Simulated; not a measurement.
A Fermi-surface calculation for Ta₂N (space group P-3m1, No. 164).

Input file:

```yaml
crystal:
  lattice:
    - [3.11286151, 0.0, 0.0]
    - [-1.55643075, 2.69581714, 0.0]
    - [0.0, 0.0, 4.869841]
  atoms:
    - { symbol: Ta, position: [0.66666667, 0.33333333, 0.745289] }
    - { symbol: Ta, position: [0.33333333, 0.66666667, 0.254711] }
    - { symbol: "N", position: [0.0, 0.0, 0.0] }
basis:
  ecutwfc: 420
kpoints:
  mp_grid: { grid: [18, 18, 8] }
hamiltonian:
  xc: pbe
scf:
  occupations: { method: gaussian, width: 0.05 }
output:
  forces: true
  eigenvalues: true
  eigenstates:
    nscf_kmesh: { grid: [24, 24, 14] }
    top_band: c6
    de_dk: true
    localisation: true
  stress: true
checkpoint:
  write: ck
  compress: false
  write_wavefunctions: false
  write_every: 100000
```

Run with:

```sh
dft run input.yaml --threads 1 --pin off --max-ram 3072MiB --backend cpu --events-out ev --progress --plain --runs-dir out
```

The program printed:

```
Warning: RAYON_NUM_THREADS=1 ignored (pool sized by the plan → 1); use --threads N
Engine: dft, aarch64-unknown-linux-gnu
Pseudopotentials: kind: paw
Pseudopotential: Ta, paw, valence charge 13, recommended cutoff 420 eV (normal), Ta.paw
Pseudopotential: N, paw, valence charge 5, recommended cutoff 420 eV (normal), N.paw
Functional definition: PBE
  parameter kappa = 0.804
  parameter beta = 0.06672455060314922
  exchange = pbe_x(kappa = kappa, mu = beta*pi^2/3)
  correlation = pbe_c(beta = beta)
Crystal: 3 atoms, lattice volume = 40.866 Å³
Basis set: ecut = 420 eV, 797 PW (Γ), exchange–correlation on 48×48×72 points (8 copies of the dense FFT grid, shifted against one another)
Bands: 20, of which v1, the nominal top of the filled ones, is band 16 counted from 1 (15 counted from 0)
Symmetry: 12 space group operations
Space group: P-3m1 (ITA 164), of the structure as read, at distance tolerance 3.4e-5 Å
k-points: 266 of 2592
Non-local potential: Ta, projectors of the file, l = 0: 3, l = 1: 2, l = 2: 2, l = 3: 1
Non-local potential: N, projectors of the file, l = 0: 2, l = 1: 2, l = 2: 1
PAW form: soft (Blöchl's): semilocal exchange-correlation on the pseudo side does not see the compensation charge
PAW one-centre angular grid: Ta, 590 points (default); XC on 64 Gauss nodes
PAW one-centre angular grid: N, 110 points (default); XC on 64 Gauss nodes
Initial density: superposition of atomic densities (neutral atoms: chi_scale 0, normalization atom), corrected by the library's trained network
Initial wavefunctions: pseudopotential atomic-orbital guess
Functional: x = pbe(κ = 0.804, μ = 0.2195149727645171), c = pbe(β = 0.06672455060314922)
SCF iter   1: F=—  HF=-20250.915323 eV  |F-HF|=—  |Δ(HF+E_count)|=         —  Δρ=5.16e-3  dr2=1.15e-2  ethr=1.77e-3  ⟨swp⟩=5.8  Hψ=24184  notcnv=0
SCF iter   2: F=—  HF=-20250.913927 eV  |F-HF|=—  |Δ(HF+E_count)|=   1.40e-3  Δρ=3.22e-3  dr2=4.71e-3  ethr=3.71e-5  ⟨swp⟩=1.0  Hψ=7450  notcnv=0
SCF iter   3: F=—  HF=-20250.913225 eV  |F-HF|=—  |Δ(HF+E_count)|=   7.02e-4  Δρ=7.25e-4  dr2=3.78e-4  ethr=1.52e-5  ⟨swp⟩=2.0  Hψ=6173  notcnv=0
SCF iter   4: F=—  HF=-20250.913149 eV  |F-HF|=—  |Δ(HF+E_count)|=   7.57e-5  Δρ=2.62e-4  dr2=2.15e-5  ethr=1.22e-6  ⟨swp⟩=2.0  Hψ=7035  notcnv=0
SCF iter   5: F=—  HF=-20250.913156 eV  |F-HF|=—  |Δ(HF+E_count)|=   6.97e-6  Δρ=4.83e-5  dr2=1.13e-6  ethr=6.93e-8  ⟨swp⟩=2.0  Hψ=7115  notcnv=0
SCF iter   6: F=—  HF=-20250.913155 eV  |F-HF|=—  |Δ(HF+E_count)|=   4.63e-7  Δρ=1.28e-5  dr2=5.62e-8  ethr=3.63e-9  ⟨swp⟩=2.0  Hψ=6884  notcnv=0
SCF iter   7: F=—  HF=-20250.913155 eV  |F-HF|=—  |Δ(HF+E_count)|=   1.86e-9  Δρ=2.05e-6  dr2=1.92e-9  ethr=1.81e-10  ⟨swp⟩=2.1  Hψ=6638  notcnv=0
SCF iter   8: F=—  HF=-20250.913155 eV  |F-HF|=—  |Δ(HF+E_count)|=  2.87e-10  Δρ=5.58e-7  dr2=1.03e-10  ethr=6.20e-12  ⟨swp⟩=2.1  Hψ=7201  notcnv=0
SCF iter   9: F=-20250.913155 eV  HF=-20250.913155 eV  |F-HF|=7.28e-12  |Δ(HF+E_count)|=    0.00e0  Δρ=5.61e-8  dr2=8.85e-13  ethr=1.00e-12  ⟨swp⟩=7.5  Hψ=25003  notcnv=0
SCF 1 converged in 9 iterations: F = -20250.913155 eV  dr2 = 8.85e-13
  greatest PAW one-centre occupation: 0.999 electrons in one spin orbital (limit 2), on the Ta atom at site 1 (counted from 0), in its partial waves of l = 0
NSCF: frozen V_eff on 776 k-points
SCF converged after 9 iterations
Free energy (F): -20250.913155 eV
Harris-Foulkes:  -20250.913155 eV  (|F-HF|=7.28e-12)
Internal energy: -20250.911370 eV  (E = F + TS)
E sigma→0 (E₀):  -20250.912263 eV
Entropy (-TS):   -0.001785 eV (-0.595 meV/atom)
Fermi energy:    19.587313 eV
--- Per-component energies (eV) ---
  E_band       = -180.382199
  E_kinetic    = 863.914529
  E_local      = -1249.522129  (includes V_loc(G=0)·N_el)
  E_nonlocal   = 73.452214
  E_hartree    = 431.453104
  E_xc         = -497.988818
  E_vxc        = -485.850689  (∫ρ·V_xc dr)
  E_paw        = -16920.526190  (= ΣΔE_a)
  E_vpaw       = -245.282722  (= ΣTr[D̂ρ^β])
  E_aug_tail   = 0.000404  (compensation charges beyond the density's cutoff)
  E_ewald      = -2951.694483
  E_smearing   = -0.001785  (= −TS)
  E_closure    = 0.000000  (closes the sum)
  Σ components = -20250.913155   (vs F -20250.913155, Δ=0.00e0)
--- Forces (eV/Å), atoms counted from 1 ---
  atom   1  Ta     0.00000000    -0.00000000     0.03693479
  atom   2  Ta     0.00000000     0.00000000    -0.03693479
  atom   3  N      0.00000000     0.00000000     0.00000000
  max |Σ_I F_I| component: 5.55e-17 eV/Å
--- Stress (GPa, compression-positive) ---
       -1.579077       0.000000      -0.000000
        0.000000      -1.579077      -0.000000
       -0.000000      -0.000000      -0.845811
  P = ⅓ Tr σ = -1.3347 GPa (-13.347 kbar)
--- Band table (eV; the first three rows and the last of 266) ---
  k-point 0: bands = ["-49.0120", "-48.9352", "-16.0476", "-15.3313", "-15.3313", "-15.2065", "-15.2065", "-15.0891", "2.1800", "11.2106", "13.5569", "13.5569", "14.6215", "18.9463", "19.3673", "19.3673", "19.8588", "19.8775", "19.8775", "20.7488"]
  k-point 1: bands = ["-49.0091", "-48.9381", "-16.0138", "-15.3267", "-15.3267", "-15.2111", "-15.2111", "-15.1283", "2.2115", "11.1052", "13.5295", "13.5295", "14.8275", "18.6185", "19.1855", "19.1855", "20.0086", "20.0086", "20.2074", "21.0592"]
  k-point 2: bands = ["-49.0008", "-48.9464", "-15.9167", "-15.3137", "-15.3137", "-15.2383", "-15.2241", "-15.2241", "2.2888", "10.8739", "13.4659", "13.4659", "15.3647", "18.0868", "18.8370", "18.8370", "20.5190", "20.5190", "20.7452", "21.6101"]
  k-point 265: bands = ["-48.9337", "-48.9337", "-15.8467", "-15.8467", "-15.7263", "-15.6766", "-15.2544", "-15.2544", "3.1006", "11.9542", "11.9542", "13.2278", "17.1454", "17.6696", "17.6696", "20.2258", "20.3530", "20.3530", "23.5654", "23.5654"]
--- Fermi surface from the table of eigenstates, both spin states counted (twice the sheets' area in a run without spin) ---
  How far the three rows differ hints at the mesh's error and does not bound it.
  reading                E - E_F (eV)   area (Å⁻²)  resistivity times mean free path along x, y, z (Ω·m²), under one mean free path over the surface
  by tetrahedra                0.0023       28.924  1.2074e-15  1.2074e-15  8.4611e-16
  by the states' slopes       -0.0031       29.458  1.2128e-15  1.2128e-15  8.0531e-16
  on every second point        0.0046       27.279  1.3198e-15  1.3198e-15  8.6087e-16
```

These are results of an electronic-structure code, DFT PBE, scalar-relativistic, plane waves, PAW; levels and slopes on a dense k mesh at the converged density, not measurements. No spin polarisation. Mesh 24×24×14, interpolated with the band slopes. Unrelaxed database geometry. The cell comes from a database of computed structures, not from a measurement.

Two bands cross the Fermi level; this is a three-dimensional metal. The density of states at the Fermi level is 1.1 states/eV per primitive cell. The intraband plasma frequencies along the cartesian axes x, y and z of the cell as given are 5.0, 5.0 and 6.6 eV.

Band 16: a sheet that is open in all directions, neither an electron nor a hole pocket (the band is filled at Γ, A and L and empty at K, H and M); mean Fermi speed 7.4 × 10⁵ m/s.
Band 17: one electron pocket in a ring or shell around Γ (0.66 % of the zone); mean Fermi speed 3.5 × 10⁵ m/s; weight Ta (87 %) and N (13 %).
Weights are shares of the states' density in the atoms' Voronoi cells.

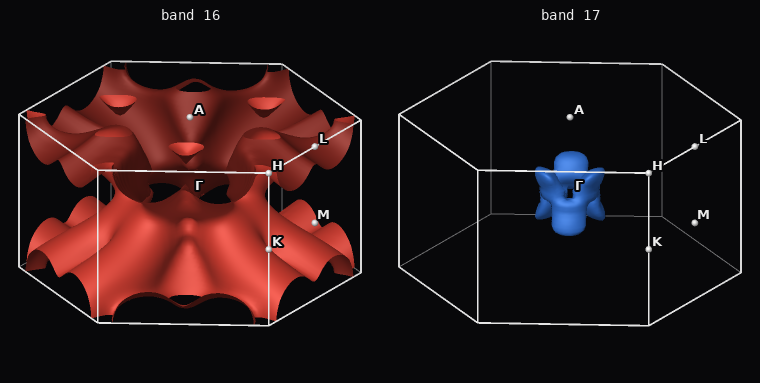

Each panel holds one band. The brighter face of a sheet looks towards empty states.

Spin-orbit coupling is left out; with Ta it can split, shift or remove sheets. Necks and pockets thinner than about two mesh steps aren't resolved, so separate pockets may in truth be joined.

Cost: 31 s on 1 thread of Arm Neoverse V2, with other jobs on the host, peak memory 0.57 GiB.
